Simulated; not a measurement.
A point defect in InP. A set of calculations on one system.

Supercell: a = 12.43 Å, b = 12.43 Å, c = 12.43 Å, α = 60.00°, β = 60.00°, γ = 60.00°.

The calculation used DFT PBE, scalar-relativistic, plane waves, PAW.

Core electrons are frozen (PAW), so the maps are meaningful between the atoms, not at the nuclei.

## 1. The defect

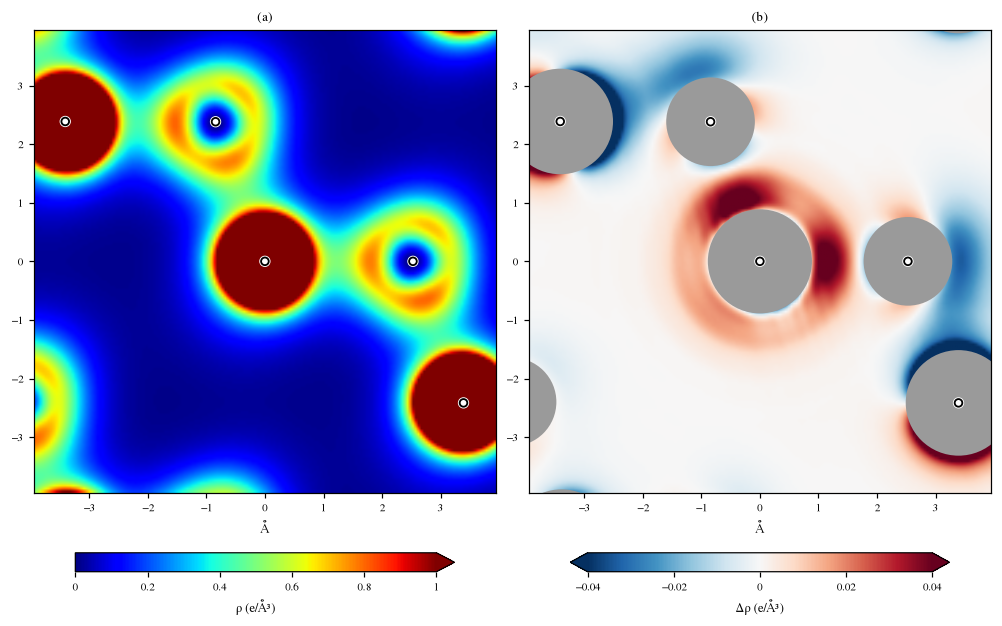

A point defect in InP, in a 54-site supercell (relaxed): (a) valence pseudo-density and (b) its difference from the perfect crystal, on a plane through the defect site (centre) and two of its neighbours; periodic copies of the defect may show near the edges. Circles mark nuclei; grey discs cover the cores in (b).

Host space group F-43m; k mesh 1×1×1 (Γ alone, too coarse to place levels well against the band edges), Gaussian smearing of 0.05 eV; spin-polarised. The defect started at one place with small seeded moments; other sites and spin states weren't tried.

Question: Which defect is it: Sn on an indium site, an indium vacancy or interstitial H?

Answer: Sn on an indium site: the site holds an atom whose density differs from that of its host twins. Counted by group (filled d shells left out), the cell holds 1 valence electron more than the perfect one, and no moment. The electron count is odd, yet no moment remains: both spins share partly filled bands (by smearing, or filled at some k-points only), which isn't shown to be the ground state.

## 2. States near the Fermi level

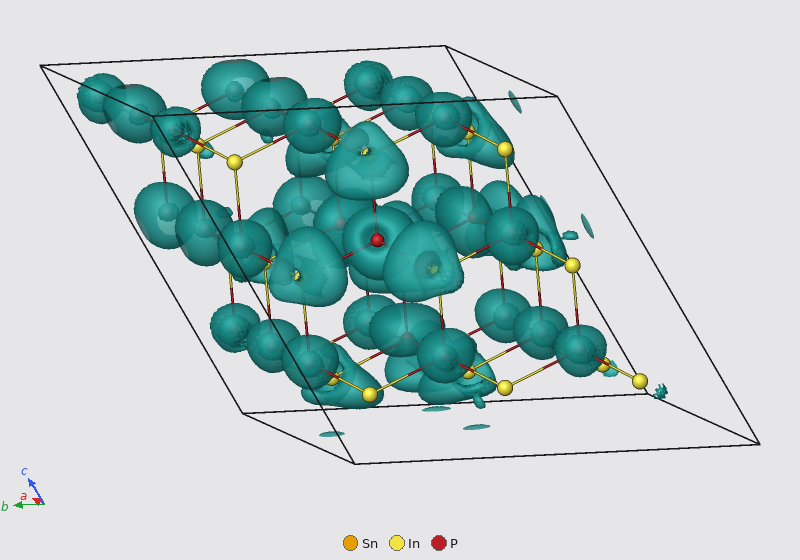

*Sn on an indium site in InP (54-site supercell, relaxed). Density of the Kohn–Sham states between −0.03 and +0.03 eV from the Fermi level, scaled to one electron: teal surface at 0.002 1/Å³, in the supercell (defect at the centre) seen at an oblique angle.*

Question: Is this a localised defect state, and where does it sit?

Answer: The summed density of these states is partly localised: about 20 % of it stands above the even share that like atoms far from the site hold, and about 20 % lies on the five atoms within 2.6 Å of the site, out of 54. Shares are sums over atomic cells sized by the Bader volumes. Projected on a minimal set of atomic orbitals, a measure other than the cells, its character is In 5s (45 %) and P 3s (40 %). The window holds 2 spin-orbitals, partly filled. The perfect supercell's gap on this k mesh is 0.7 eV (semilocal functionals narrow gaps, and a coarse mesh can miss the band edges). The defect cell has no gap at its Fermi level, and these states belong to a host band.

## 3. Another window

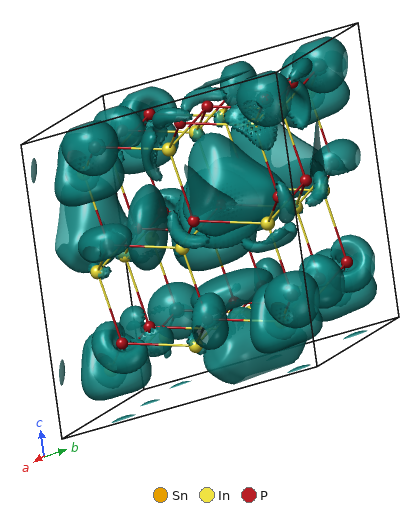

Sn on an indium site in InP (54-site supercell, relaxed). Density of the Kohn–Sham states between +0.59 and +0.65 eV from the Fermi level, scaled to one electron: teal surface at 0.0015 1/Å³, in the supercell (defect at the centre) seen slightly off an axis.

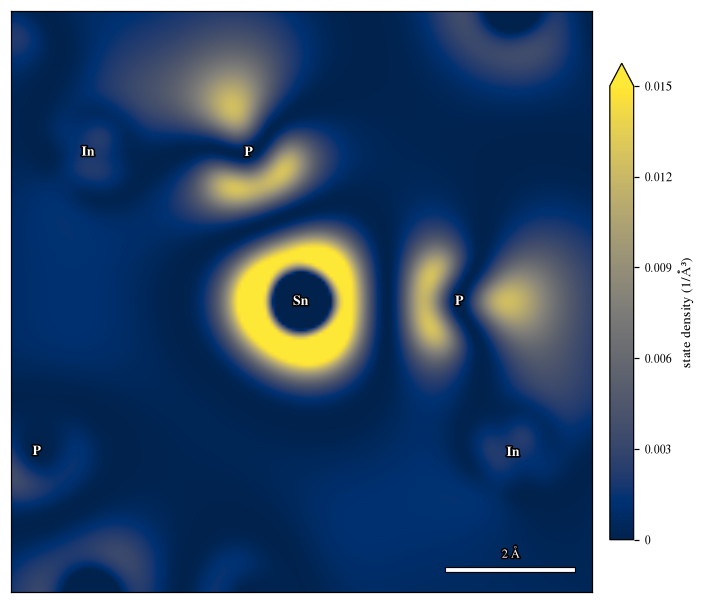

Also shown: a map on a plane through the defect site (centre) and two of its neighbours; periodic copies of the defect may show near the edges.

Question: Describe this state.

Answer: The summed density of these states is partly localised: about 20 % of it stands above the even share that like atoms far from the site hold, and about 35 % lies on the five atoms within 2.6 Å of the site, out of 54.
- Shares are sums over atomic cells sized by the Bader volumes.
- Projected on a minimal set of atomic orbitals, a measure other than the cells, its character is P 3s (25 %), In 5s (25 %) and In 5p (20 %).
- The window holds 2 spin-orbitals, empty.
- The perfect supercell's gap on this k mesh is 0.7 eV (semilocal functionals narrow gaps, and a coarse mesh can miss the band edges).

## 4. Changing the charge

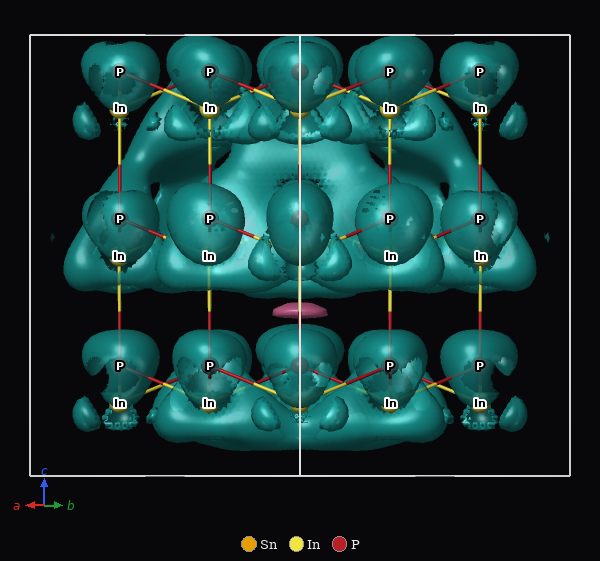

*Sn on an indium site in InP (54-site supercell, charge +1 at the neutral defect's positions). Change of density from the neutral defect, for each electron removed, positive where density is lost: teal surfaces at +0.0015 and pink ones at −0.0015 1/Å³, in the supercell (defect at the centre) seen along [110] (the regions close to the nuclei are left out). Cores are masked to 0.9 Å (Sn), 0.9 Å (In) and 0.8 Å (P).*

Host space group F-43m; k mesh 1×1×1 (Γ alone, too coarse to place levels well against the band edges), Gaussian smearing of 0.05 eV; spin-polarised; the charge is compensated by a uniform background, with no correction for the cell's size. The defect started at one place with small seeded moments; other sites and spin states weren't tried.

Question: Where does the charge come from or go?

Answer: The map is the change of the whole density, so it holds the host's screening as well as the carrier: about 10 % of it stands above the even share that like atoms far from the site hold, and about 15 % lies on the five atoms within 2.6 Å of the site, out of 54.
Shares are sums over atomic cells sized by the Bader volumes.
Neither charge state keeps a moment in this calculation; in the one with an odd electron count both spins share partly filled bands, which isn't shown to be the ground state.
The neutral cell has no gap at its Fermi level: its highest electrons sit in a partly filled band, so moments needn't be whole; PBE's narrow gaps, its spreading of carriers and the small cell can add to this.

Run times: 5 timed runs behind this (inputs of 54 atoms) took 1.7 to 62 s of wall time each (median 11 s), on 8 threads of AMD EPYC 9R45 (Zen 5). Launch command: `dft run input.yaml --threads 8 --pin off --max-ram 16384MiB --backend cpu --events-out ev --progress --plain --runs-dir out`. The machines were shared, so the times are rough. The program was a development build.
